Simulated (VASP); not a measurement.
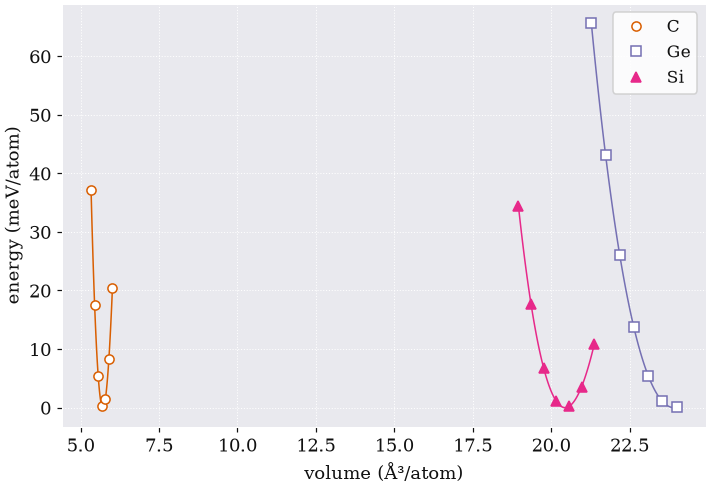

The figure shows the energy against volume, with one curve for each element, for C, Ge and Si (all in space group Fd-3m (No. 227)).

Calculation (VASP 6.6.1): plane-wave DFT, no spin polarisation; energies at scaled volumes of the given cell, shape and fractions fixed, counted from the fit's minimum, third-order Birch-Murnaghan fit. Level: PBE.

- occupations: Fermi–Dirac
- smearing width: 0.05 eV
- potentials: VASP PAW PBE potentials, recommended
- wave cutoff: 520 eV

Settings that differ: C: k mesh 13×13×13; Ge: k mesh 8×8×8; Si: k mesh 8×8×8.

Q: Order the curves by fitted equilibrium volume, smallest first.

A: C 5.707, Si 20.446, Ge 23.919 Å³/atom.

Q: Order the curves by fitted bulk modulus, smallest first.

A: Ge 57.3, Si 89.0, C 433.9 GPa.

Caveats: the fit and the printed pressures may not fully agree, or the minimum may lie near the end of the range (Ge).

Timing: 22 timed runs behind this (inputs of 2 atoms) took 4.5 s to 2 min of wall time each (median 12 s), on one MPI rank of various AMD EPYC and Intel Xeon processors. The hosts were shared with other jobs.
